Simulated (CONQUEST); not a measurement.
## BeS: 7 runs along one coordinate

System: BeS (4 atoms in the cell).
Method: Kohn-Sham DFT of a periodic cell, PBEsol, PseudoDojo NC PBEsol, no spin polarisation (CONQUEST 1.3).

The 7 runs differ only in the geometry, by an even scaling of the cell at fixed fractional positions. The structure derives from an entry of the Crystallography Open Database.

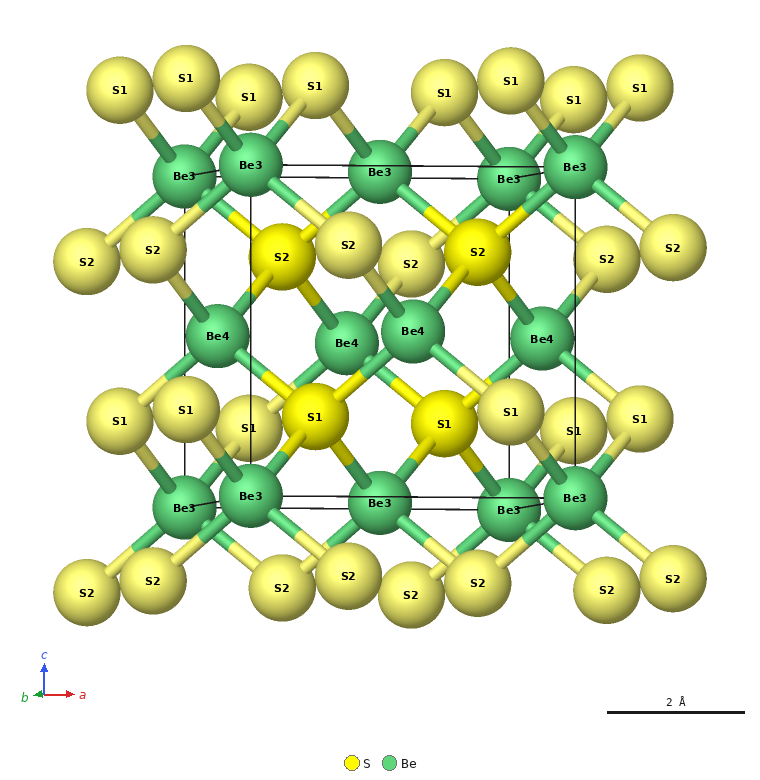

Figure 1. The structure of run 4 (ball-and-stick view of the cell 2 times as large as that of the calculation, set on its symmetry axes, seen at an oblique angle; neighbours outside the cell are drawn fainter; atoms are numbered from 1 in the order of the input). An atom can appear more than once, as a periodic image.

### Input of run 4
```
IO.Title BeS
IO.Coordinates coords.dat
IO.FractionalAtomicCoords T
IO.Iprint 2
IO.Iprint_init 1
General.NumberOfSpecies 2
General.PseudopotentialType hamann
AtomMove.TypeOfRun static
AtomMove.FullStress T
Grid.PointsAlongX 32
Grid.PointsAlongY 32
Grid.PointsAlongZ 48
DM.SolutionMethod diagon
Diag.MPMesh T
Diag.GammaCentred T
Diag.MPMeshX 8
Diag.MPMeshY 8
Diag.MPMeshZ 6
Diag.kT 0.00183747
minE.SCTolerance 1e-6
SC.MaxIters 100
IO.AtomChargeOutput T
%block ChemicalSpeciesLabel
1 32.070 S
2 9.010 Be
%endblock
```

Command:
```bash
OMP_NUM_THREADS=1 Conquest
```

Lattice vectors (Å) and fractional positions of run 4:
```
   3.429468    0.000000    0.000000
   0.000000    3.429468    0.000000
   0.000000    0.000000    4.850000
S   0.000000  0.500000  0.250000
S   0.500000  0.000000  0.750000
Be  0.000000  0.000000  0.000000
Be  0.500000  0.500000  0.500000
```

Run 5 has the same physical settings and fractional positions; its lattice vectors (Å) are:
```
   3.452180    0.000000    0.000000
   0.000000    3.452180    0.000000
   0.000000    0.000000    4.882120
```

### Results, with one run withheld

```tsv
run	volume per atom (Å³)	free energy per atom, from the lowest run given (meV)	pressure (GPa)	gap on the mesh (eV)
1	13.405	22.81	7.77	2.83
2	13.690	11.25	5.42	2.89
3	13.975	3.57	3.20	2.95
4	14.261	0.00	0.93	3.00
5	14.546	?	?	?
6	14.831	2.64	−2.14	3.09
7	15.116	7.79	−3.68	3.14
```

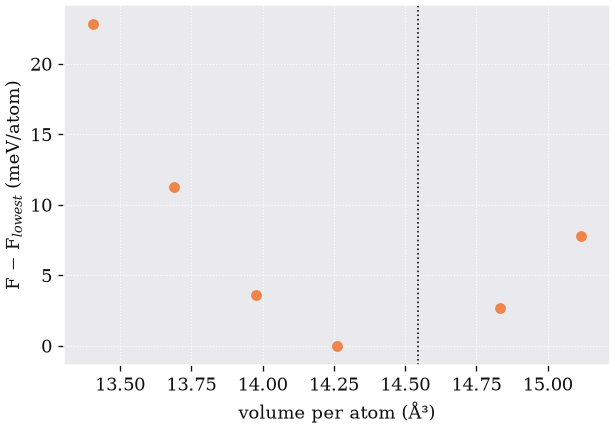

Figure 2. Free energy per atom of the runs given; the dotted line marks run 5.

What should run 5 give?

A cubic polynomial in V^(−2/3) (the Birch–Murnaghan form), fitted to the 6 runs given, misses them by at most 0.16 meV per atom. With x = V^(−2/3) − 0.17060 Å⁻², it reads F = 0.60606 + 1168.7 x + 3.2299e+05 x² + 1.4556e+06 x³ (meV per atom). At run 5 it gives −0.18 meV per atom, and the run itself gives 0.07. The slope of the fit gives a pressure −dF/dV of −0.73 GPa there, and the run prints −0.82 GPa. The two needn't agree exactly: the fit is approximate, and the printed stress carries an error of its own. The fit has its minimum at 14.423 Å³ per atom, where V d²F/dV² gives 88.6 GPa: the bulk modulus at this level, since symmetry fixes the shape and the positions. The gap on the mesh goes, without turning, from 2.83 eV in run 1 to 3.14 eV in run 7; run 5 has 3.05 eV. These are gaps of this functional on this mesh, which can miss the band edges; they aren't the measured gap.

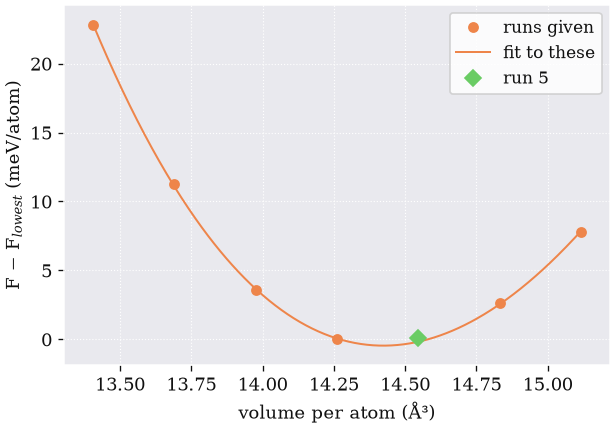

Figure 3. The fit and the withheld run.

### Some lines of the output (run 5)
```
[...]
      Using Fermi-Dirac smearing
          DFT Total Energy                 :       -49.916249874903826 Ha
          DFT Total Energy                 :       -49.918094512067029 Ha
          DFT Total Energy                 :       -49.918206807799208 Ha
          DFT Total Energy                 :       -49.918207292439646 Ha
          DFT Total Energy                 :       -49.918207607686099 Ha
          DFT Total Energy                 :       -49.918207607938712 Ha
      |* DFT total energy        =       -49.918207607938712 Ha
    force: Average pressure:     -0.81708130 GPa
```

Notes: With a small basis of atomic orbitals these values can differ much from converged plane-wave results.

Cost: 7 timed runs behind this (PBEsol equation of state) needed 25 to 27 s of wall time each (median 26 s), on one thread of Intel Xeon 6975P-C (Granite Rapids). The hosts were shared with other jobs.
